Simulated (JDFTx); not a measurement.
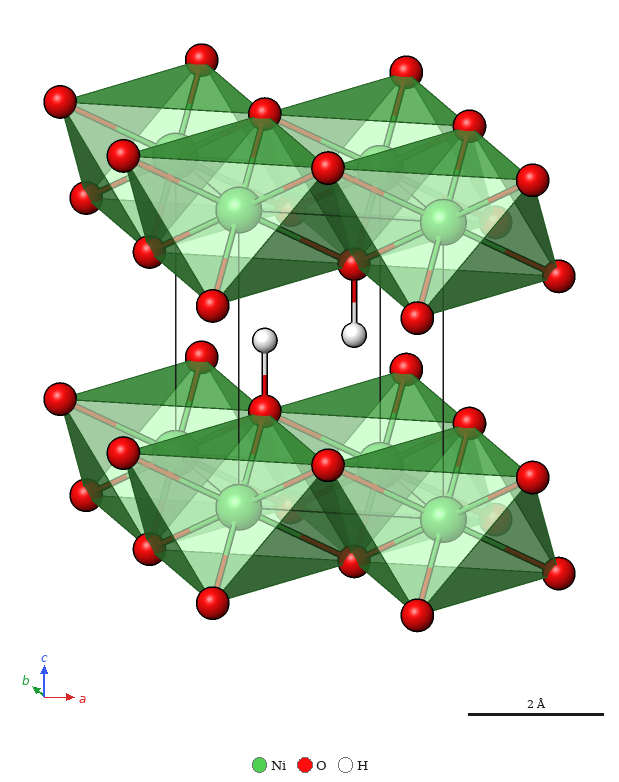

**Figure 1.** The structure as given in the input (polyhedral view of the cell of the calculation, seen slightly off an axis; polyhedra are completed across the faces of the cell). An atom can appear more than once, as a periodic image.

Band-structure run of NiH2O2

System: NiH2O2 (P-3m1, 5 atoms in the cell).
Method: Kohn-Sham DFT of a periodic cell, LDA, PseudoDojo-SR-LDA-0.4.1-standard, spin-polarised (JDFTx 1.7.0 (patched build)).

The structure derives from an entry of the Crystallography Open Database.

## Output
```
*************** JDFTx 1.7.0 (patched build) ***************

Input parsed successfully to the following command list (including defaults):
[... the input with its defaults ...]

---------- Initializing the Grid ----------
R =
[       5.9088      -2.9544            0  ]
[            0      5.11717            0  ]
[            0            0      8.70408  ]
unit cell volume = 263.179
G =
[    1.06336   0.613932         -0  ]
[          0    1.22786          0  ]
[          0         -0   0.721867  ]
Minimum fftbox size, Smin = [  56  56  80  ]
Chosen fftbox size, S = [  56  56  80  ]

---------- Initializing tighter grid for wavefunction operations ----------
R =
[       5.9088      -2.9544            0  ]
[            0      5.11717            0  ]
[            0            0      8.70408  ]
unit cell volume = 263.179
G =
[    1.06336   0.613932         -0  ]
[          0    1.22786          0  ]
[          0         -0   0.721867  ]
Minimum fftbox size, Smin = [  40  40  56  ]
Chosen fftbox size, S = [  40  40  56  ]

---------- Exchange Correlation functional ----------
Initalized Slater LDA exchange.
Initalized Perdew-Wang LDA correlation.

---------- Setting up pseudopotentials ----------
Width of ionic core gaussian charges (only for fluid interactions / plotting) set to 0

Reading pseudopotential file 'pseudo/Ni.upf':
  'Ni' pseudopotential, 'SLA  PW   NOGX NOGC' functional
  Generated using ONCVPSP code by D. R. Hamann
  18 valence electrons, 4 orbitals, 6 projectors, 1001 radial grid points, with lMax = 2
    3S    l: 0   occupation:  2.0   eigenvalue: -4.060835
    3P    l: 1   occupation:  6.0   eigenvalue: -2.618750
    3D    l: 2   occupation:  8.0   eigenvalue: -0.335900
    4S    l: 0   occupation:  2.0   eigenvalue: -0.215335
  Core radius for overlap checks: 1.60 bohrs.

Reading pseudopotential file 'pseudo/O.upf':
  'O' pseudopotential, 'SLA  PW   NOGX NOGC' functional
  Generated using ONCVPSP code by D. R. Hamann
  6 valence electrons, 2 orbitals, 5 projectors, 926 radial grid points, with lMax = 2
    2S    l: 0   occupation:  2.0   eigenvalue: -0.872925
    2P    l: 1   occupation:  4.0   eigenvalue: -0.338004
  Core radius for overlap checks: 1.39 bohrs.

Reading pseudopotential file 'pseudo/H.upf':
  'H' pseudopotential, 'SLA  PW   NOGX NOGC' functional
  Generated using ONCVPSP code by D. R. Hamann
  1 valence electrons, 1 orbitals, 3 projectors, 1001 radial grid points, with lMax = 1
    1S    l: 0   occupation:  1.0   eigenvalue: -0.233459
  Core radius for overlap checks: 0.96 bohrs.

Initialized 3 species with 5 total atoms.

Folded 50 k-points by 1x1x1 to 50 k-points.

---------- Setting up k-points, bands, fillings ----------
No reducable k-points.
Computing the number of bands and number of electrons
Calculating initial fillings.
nElectrons:  32.000000   nBands: 23   nStates: 100

----- Setting up reduced wavefunction bases (one per k-point) -----
average nbasis = 4311.000 , ideal nbasis = 4311.610

---------- Setting up ewald sum ----------
Optimum gaussian width for ewald sums = 1.955084 bohr.
Real space sum over 1089 unit cells with max indices [  5  5  4  ]
Reciprocal space sum over 2873 terms with max indices [  6  6  8  ]

---------- Allocating electronic variables ----------
Reading n_up from file 'run.n_up' ... done
Reading n_dn from file 'run.n_dn' ... done
Initializing wave functions:  linear combination of atomic orbitals
Note: number of bands (23) exceeds available atomic orbitals (20)

----------- Band structure minimization -------------
Minimization will be done independently for each quantum number.

---- Minimization of quantum number:     0  [ +0.0000000 +0.0000000 +0.0000000 ]  0.020000000  spin +1 ----
BandDavidson: Iter:   0  Eband: -0.085231445123845
BandDavidson: Iter:   1  Eband: -0.099458085896797  dEband: -1.422664e-02
BandDavidson: Iter:   2  Eband: -0.103008481368151  dEband: -3.550395e-03
BandDavidson: Iter:   3  Eband: -0.103788378908043  dEband: -7.798975e-04
[... 1151 lines of inner loops ...]
BandDavidson: Iter:   6  Eband: -0.097921282864071  dEband: -3.353924e-06
BandDavidson: Iter:   7  Eband: -0.097922072618443  dEband: -7.897544e-07
BandDavidson: Converged (dEband<1.000000e-06)
	FillingsUpdate:  mu: +0.288220818  nElectrons: 32.000000  magneticMoment: [ Abs: 2.02998  Tot: +1.99976 ]
WARNING: these k-points are no uniform mesh, so that mu and the fillings of partly filled bands are only those of these points: take mu from the calculation that made the density or potential.

Dumping 'bands.eigStats' ...
	eMin: -3.517072 at state 19 ( [ +0.000000 +0.000000 +0.500000 ] spin 1 )
	HOMO: +0.275269 at state 19 ( [ +0.000000 +0.000000 +0.500000 ] spin 1 )
	mu  : +0.288221
	LUMO: +0.299068 at state 73 ( [ +0.285714 +0.000000 +0.500000 ] spin -1 )
	eMax: +0.830506 at state 64 ( [ +0.095238 +0.095238 +0.000000 ] spin -1 )
	HOMO-LUMO gap: +0.023799
	Optical gap  : +0.038475 at state 73 ( [ +0.285714 +0.000000 +0.500000 ] spin -1 )
Done!
```

This output came from the following input.

## The input
```
lattice \
    5.9087956465    -2.9543978232     0.0000000000 \
    0.0000000000     5.1171671357     0.0000000000 \
    0.0000000000     0.0000000000     8.7040785300
coords-type Lattice
ion Ni     0.0000000000     0.0000000000     0.0000000000 1
ion O      0.6666666667     0.3333333333     0.7847000000 1
ion O      0.3333333333     0.6666666667     0.2153000000 1
ion H      0.6666666667     0.3333333333     0.5463000000 1
ion H      0.3333333333     0.6666666667     0.4537000000 1

ion-species pseudo/Ni.upf
ion-species pseudo/O.upf
ion-species pseudo/H.upf
elec-cutoff 49 392
elec-ex-corr lda-PW
elec-smearing Fermi 0.0018374661
elec-n-bands 23
spintype z-spin
initial-magnetic-moments Ni 1
elec-initial-magnetization 1.99976 yes
electronic-minimize nIterations 30 energyDiffThreshold 1e-06
davidson-band-ratio 1.3
forces-output-coords Cartesian
include path.kpoints
symmetries none
fix-electron-density run.$VAR

dump-name bands.$VAR
dump End Ecomponents EigStats BandEigs Kpoints Forces
```

## File path.kpoints
```
kpoint +0.0000000000 +0.0000000000 +0.0000000000 0.020000000000
kpoint +0.0833333333 +0.0000000000 +0.0000000000 0.020000000000
kpoint +0.1666666667 +0.0000000000 +0.0000000000 0.020000000000
kpoint +0.2500000000 +0.0000000000 +0.0000000000 0.020000000000
kpoint +0.3333333333 +0.0000000000 +0.0000000000 0.020000000000
kpoint +0.4166666667 +0.0000000000 +0.0000000000 0.020000000000
kpoint +0.5000000000 +0.0000000000 +0.0000000000 0.020000000000
kpoint +0.4444444444 +0.1111111111 +0.0000000000 0.020000000000
kpoint +0.3888888889 +0.2222222222 +0.0000000000 0.020000000000
kpoint +0.3333333333 +0.3333333333 +0.0000000000 0.020000000000
kpoint +0.2857142857 +0.2857142857 +0.0000000000 0.020000000000
kpoint +0.2380952381 +0.2380952381 +0.0000000000 0.020000000000
kpoint +0.1904761905 +0.1904761905 +0.0000000000 0.020000000000
kpoint +0.1428571429 +0.1428571429 +0.0000000000 0.020000000000
kpoint +0.0952380952 +0.0952380952 +0.0000000000 0.020000000000
kpoint +0.0476190476 +0.0476190476 +0.0000000000 0.020000000000
kpoint +0.0000000000 +0.0000000000 +0.0000000000 0.020000000000
kpoint +0.0000000000 +0.0000000000 +0.1666666667 0.020000000000
kpoint +0.0000000000 +0.0000000000 +0.3333333333 0.020000000000
kpoint +0.0000000000 +0.0000000000 +0.5000000000 0.020000000000
kpoint +0.0714285714 +0.0000000000 +0.5000000000 0.020000000000
kpoint +0.1428571429 +0.0000000000 +0.5000000000 0.020000000000
kpoint +0.2142857143 +0.0000000000 +0.5000000000 0.020000000000
kpoint +0.2857142857 +0.0000000000 +0.5000000000 0.020000000000
kpoint +0.3571428571 +0.0000000000 +0.5000000000 0.020000000000
kpoint +0.4285714286 +0.0000000000 +0.5000000000 0.020000000000
kpoint +0.5000000000 +0.0000000000 +0.5000000000 0.020000000000
kpoint +0.4583333333 +0.0833333333 +0.5000000000 0.020000000000
kpoint +0.4166666667 +0.1666666667 +0.5000000000 0.020000000000
kpoint +0.3750000000 +0.2500000000 +0.5000000000 0.020000000000
kpoint +0.3333333333 +0.3333333333 +0.5000000000 0.020000000000
kpoint +0.2962962963 +0.2962962963 +0.5000000000 0.020000000000
kpoint +0.2592592593 +0.2592592593 +0.5000000000 0.020000000000
kpoint +0.2222222222 +0.2222222222 +0.5000000000 0.020000000000
kpoint +0.1851851852 +0.1851851852 +0.5000000000 0.020000000000
kpoint +0.1481481481 +0.1481481481 +0.5000000000 0.020000000000
kpoint +0.1111111111 +0.1111111111 +0.5000000000 0.020000000000
kpoint +0.0740740741 +0.0740740741 +0.5000000000 0.020000000000
kpoint +0.0370370370 +0.0370370370 +0.5000000000 0.020000000000
kpoint +0.0000000000 +0.0000000000 +0.5000000000 0.020000000000
kpoint +0.5000000000 +0.0000000000 +0.5000000000 0.020000000000
kpoint +0.5000000000 +0.0000000000 +0.3750000000 0.020000000000
kpoint +0.5000000000 +0.0000000000 +0.2500000000 0.020000000000
kpoint +0.5000000000 +0.0000000000 +0.1250000000 0.020000000000
kpoint +0.5000000000 +0.0000000000 +0.0000000000 0.020000000000
kpoint +0.3333333333 +0.3333333333 +0.0000000000 0.020000000000
kpoint +0.3333333333 +0.3333333333 +0.1250000000 0.020000000000
kpoint +0.3333333333 +0.3333333333 +0.2500000000 0.020000000000
kpoint +0.3333333333 +0.3333333333 +0.3750000000 0.020000000000
kpoint +0.3333333333 +0.3333333333 +0.5000000000 0.020000000000
```

Launch command:
```bash
jdftx -c 1 -i bands.in -o bands.out
```

## Results in brief

| quantity | value |
| --- | --- |
| outcome | converged |
| space group (tolerance 0.01 Å) | P-3m1 (164) |
| electrons treated | 32 |
| Fermi energy | 7.780 eV |
| gap on the band path | 0.65 eV |
| hardware | 1 thread of Intel Xeon (Granite Rapids), 128 GiB of memory available, shared host |
| wall time | 48 s |
| peak memory | 0.23 GiB |

Points of doubt noted for this run: coarse mesh.
